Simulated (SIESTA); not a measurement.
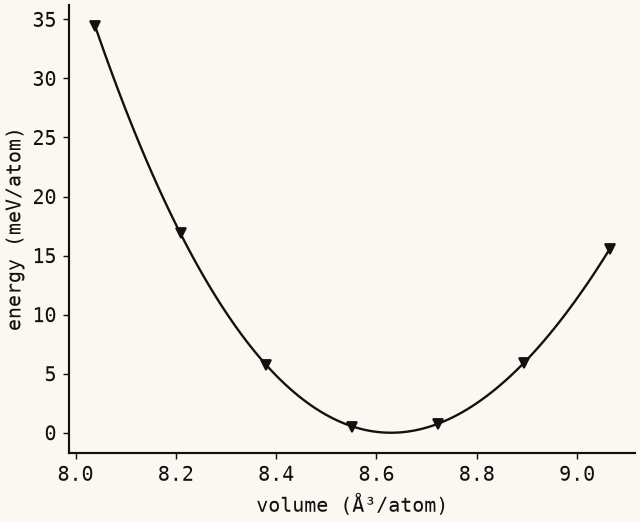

Plotted: energy against volume for TiB₂, space group P6/mmm (No. 191).

Starting cell:
```yaml
crystal:
  lattice:
    - [3.02920, 0.00000, 0.00000]
    - [-1.51460, 2.62336, 0.00000]
    - [0.00000, 0.00000, 3.22840]
  atoms:
    - { symbol: Ti, position: [0.00000, 0.00000, 0.00000] }
    - { symbol: B, position: [0.66667, 0.33333, 0.50000] }
    - { symbol: B, position: [0.33333, 0.66667, 0.50000] }
```

Computed with SIESTA 5.4.2: DFT in numerical atomic orbitals with pseudopotentials, no spin polarisation; energies at scaled volumes of the given cell, shape and fractions fixed, counted from the fit's minimum, third-order Birch-Murnaghan fit. Level: PBE.

- k mesh: 10×10×8
- occupations: Fermi–Dirac
- smearing width: 0.05 eV
- potentials: PseudoDojo 0.4 standard, converted to PSML
- program settings: basis DZP, mesh cutoff 800 Ry

This calculation gives: equilibrium volume 8.63 Å³/atom and bulk modulus 245 GPa.

Now Ti is replaced by Sc on all its sites, which gives ScB₂ in the same structure. Predict the effect.

The equilibrium volume rises from 8.63 to 10.04 Å³/atom (+16 %) and the bulk modulus falls from 245 to 188 GPa (−23 %).

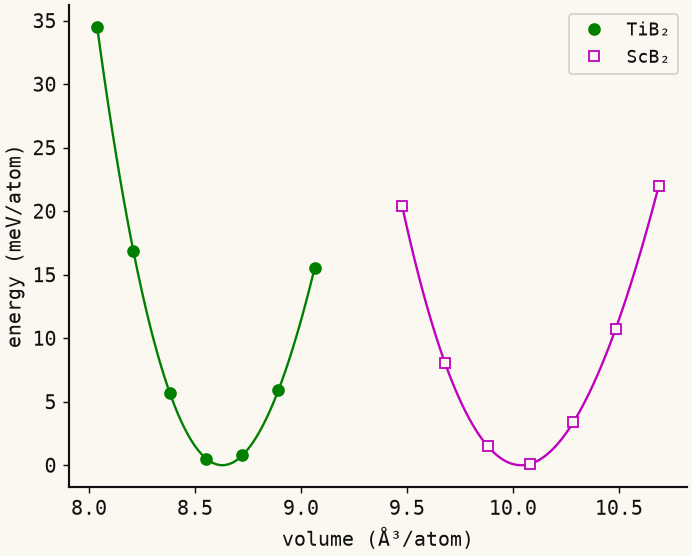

The two results together.

For both, limits of the calculation: mulliken charges of long orbitals; the atomic fractions, and in a volume scan the shape, are frozen while scaling, which makes layered, chain and framework solids too stiff.

V0 and the bulk modulus come from third-order Birch–Murnaghan fits.

Cost: of two timed runs behind this (PBE equation of state; inputs of 3 atoms), the shorter took 23 min of wall time and the longer 24 min, on one thread of Arm Neoverse V2. The hosts were shared with other jobs.
